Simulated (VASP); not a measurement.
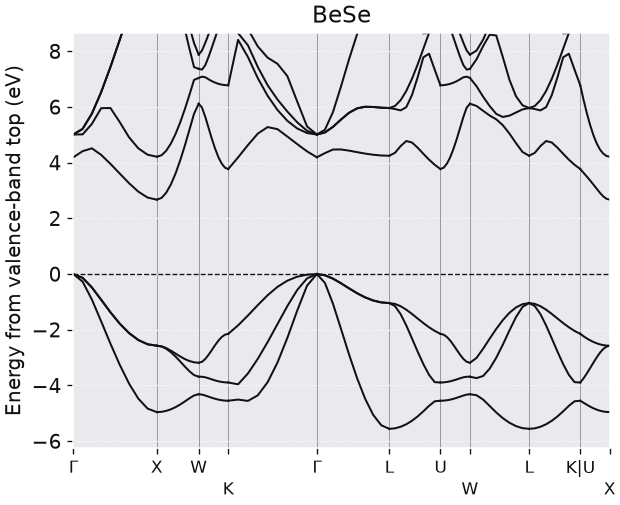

Write a caption that states what the plot shows.

Band structure of zincblende BeSe, space group F-43m (No. 216), 2 atoms in the primitive cell (cubic a = 5.185 Å). Computed with VASP 6.6.1: PBE, VASP PAW PBE potentials, release 64 (Be, Se), no spin polarisation, no spin-orbit coupling, 8×8×8 k mesh, 520 eV cutoff, Gaussian smearing of 0.02 eV. Energies are counted from the top of the valence band.

The material is gapped. The gap along this path is 2.67 eV and indirect, from the valence-band top at Γ to the conduction-band bottom at X; the smallest direct gap is 4.19 eV, at Γ. Three bands meet at the valence-band top at Γ: it is triply degenerate (spin aside). The top valence band spans 3.2 eV and the lowest conduction band 3.4 eV. The direct gaps are 5.92 eV at U, 5.92 eV at K and 5.24 eV at X.

Spin-orbit coupling is left out, which matters for Se. LDA, GGA and most meta-GGA functionals understate gaps. The cell was derived from a database entry in an earlier step, so it needn't be the measured one.

Time and hardware: the PBE band structure behind this (2 atoms in its input) took 13 s on one MPI rank of Intel Xeon 6975P-C (Granite Rapids). Command: `mpirun -np 1 vasp_std > vasp.out`. The host was shared with other jobs.
